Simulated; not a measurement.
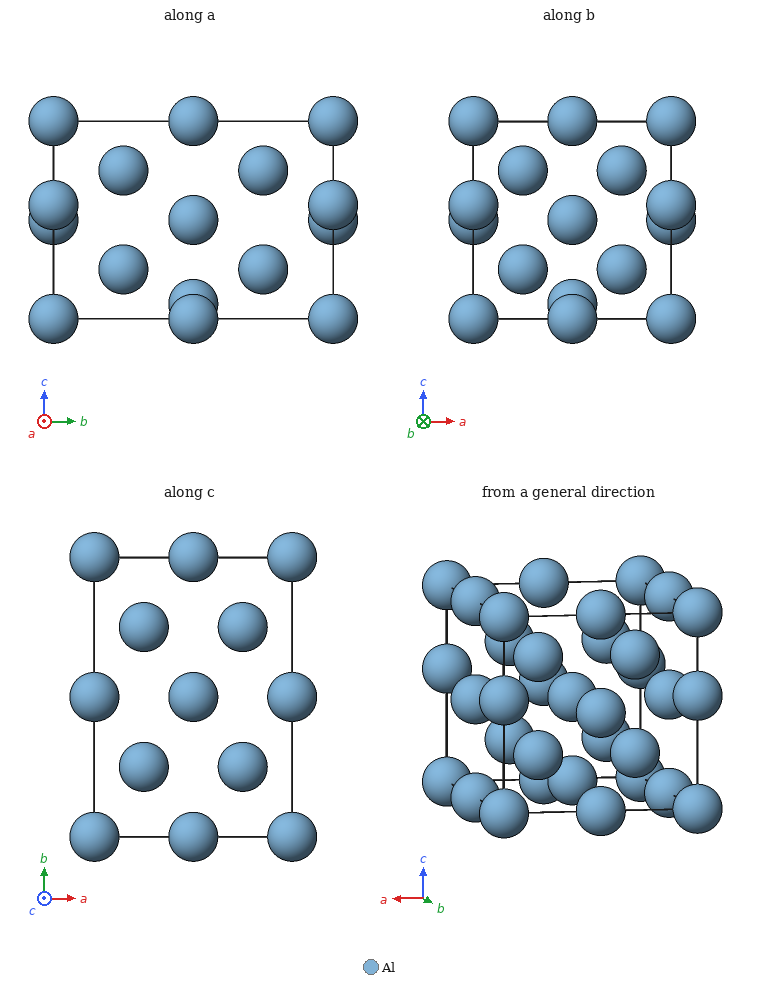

This spheres-only model is shown along the a axis, along the b axis, along the c axis and from a general direction. The frame is the conventional unit cell; atoms at its boundary are shown with their periodic copies.

Size of the cell: a = 5.63 Å, b = 7.97 Å, c = 5.63 Å, α = 90.00°, β = 90.00°, γ = 90.00°.

How many atoms does the box hold, once sharing is allowed for?

16 (aluminium), counting shared atoms by their share.

Give the crystal system and centring.

Body-centred orthorhombic.

Which of the 230 space groups is it?

Imm2 (No. 44), with Al on 2a, Al on 2b, Al on 8e, Al on 2a and Al on 2b.

The initial geometry was a structure as deposited in the Crystallography Open Database. The cell was then strained or its atoms displaced on purpose. It went into a calculation with the program.

At this level of theory the cell isn't at rest (force components up to 2.0 eV/Å), so its distances can differ from those at equilibrium, the more so the softer the solid.

Timing: the PBE+D3(BJ) single point behind this (8 atoms in its input) took 81 s on 2 threads of Intel Xeon at 2.7 GHz, with a peak memory of 1.1 GiB. The host was shared, so the time is rough. The program was a development build.
